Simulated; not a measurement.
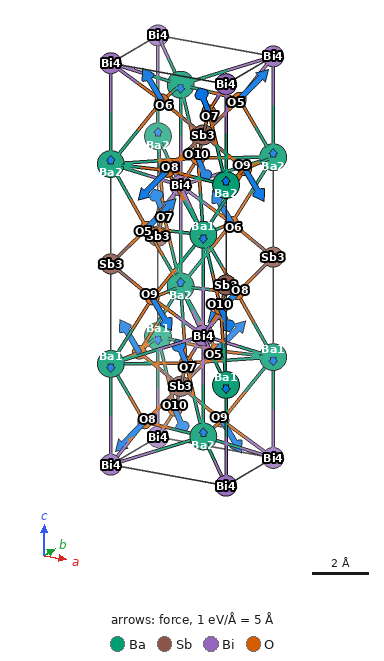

Starting geometry of crystalline Ba₂BiSbO₆ (set up in R-3) with the computed forces as blue arrows. A ball-and-stick model of the conventional cell (3 times the calculation's cell), seen slightly off an axis. Lengths and directions refer to the drawn axes.

Level of theory: DFT PBEsol, scalar-relativistic, plane waves, PAW. (plane-wave cutoff 420 eV; k-point mesh 6 × 6 × 6; occupations gaussian; smearing width 0.02 eV; no spin polarisation; cell and atoms relaxed; force threshold 0.005 eV/Å; at most 80 steps)

**Is this structure relaxed? If not, where do the atoms go?**

It isn't relaxed: the largest force vector, on O atoms, is 0.31 eV/Å. The final displacements follow the starting forces only in part (cosine between the two patterns 0.43). After 4 accepted moves (8 points after the start) the energy has fallen by 75.8 meV per cell of the calculation. Largest force component: 0.22 eV/Å at the start, 0.00074 eV/Å at the end. The pressure goes from −0.17 to 0.00 GPa. The line search rejected the trial steps at points 1, 4 of the run, counted from 0. At 2 points the geometry stayed and the basis and grid were re-selected for the new cell (energy shift of 3.0 meV per cell of the calculation at most each time). The largest moves relative to the cell, 0.14 Å, are those of O5, O6, O7, O8, O9 and O10. O7 goes roughly along [−1 −1 0]. By element the largest moves are O 0.14 Å, Ba 0.01 Å. Bi and Sb stay in place. The volume changes by −0.7 %, with a = b 6.057 → 6.069 Å (+0.2 %), c 14.781 → 14.625 Å (−1.1 %). Among the contacts that change: Ba1–O5 3.225 → 3.372 Å, Ba1–O5 (another image) 2.841 → 2.707 Å, Ba1–O10 3.019 → 2.974 Å, Ba1–Bi4 3.712 → 3.679 Å. Among the angles between lasting bonds that change: Sb3–O6–Bi4 169.7° → 162.1°, Ba2–O6–Ba2 170.8° → 166.3°, Ba1–O6–Sb3 98.9° → 103.1°. The space group stays R-3 (No. 148). Cost: 61 s on 2 threads of Intel(R) Xeon(R) 6975P-C (Granite Rapids), with other jobs on the host, peak memory 0.76 GiB.
